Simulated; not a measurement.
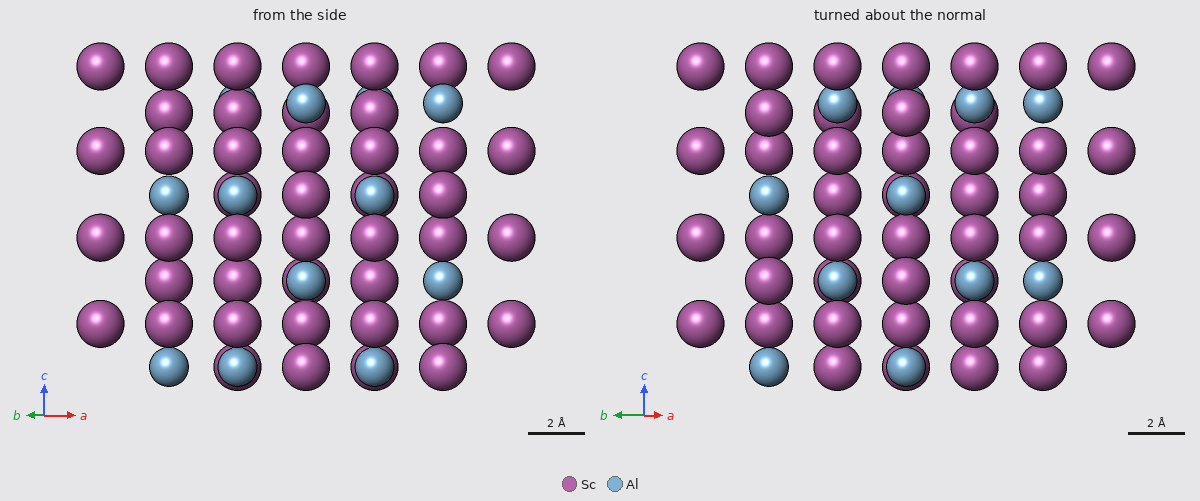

A spheres-only picture of a periodic slab, seen from the side and turned about the normal. The surface normal points up in side views; the vacuum is left out. 2×2 cells are drawn in the plane, with atoms at the edges repeated.

The cell holds 8 Sc, 4 Al. The slab was cut from bulk Sc2Al (P6_3/mmc).

Give the termination of both faces.

Answer. The top face ends in Sc, the bottom face in Al and Sc. The faces differ, so the slab can carry a dipole.

Give the thickness from the bottom atom to the top atom.

Answer. About 11 Å from the lowest to the highest atom.

State the number of planes and their content from above.

Answer. Eight planes: Sc / ScAl / Sc / ScAl / Sc / ScAl / Sc / ScAl.

Give the Miller indices of the face.

Answer. (0 0 1).

Theory: DFT PBE, scalar-relativistic, plane waves, PAW. Numerical settings: cutoff 420 eV, k-point mesh 6×6×1, Gaussian smearing of 0.1 eV, no spin polarisation.

Work functions?

Answer. 2.69 eV at the top and 3.88 eV at the bottom.

The structure comes from a structure based on an entry of the Materials Project, from which, or from its relaxed cell, a slab was cut. The atoms were relaxed in a fixed cell with DFT PBE, scalar-relativistic, plane waves, PAW, but for six held in place.

Some atoms or directions were held in place while the rest relaxed, and force components of up to 0.7 eV/Å remain.

Time and hardware: a run of the PBE relaxation behind this (12 atoms in its input) took 2.2 min of wall time on 2 threads of Intel Xeon at 2.5 GHz (Skylake/Cascade Lake), with a peak memory of 0.92 GiB. The command was `dft run input.yaml --threads 2 --pin off --max-ram 5120MiB --backend cpu --events-out ev --progress --plain --runs-dir out`. The host was shared, so the time is rough. The program was a development build.
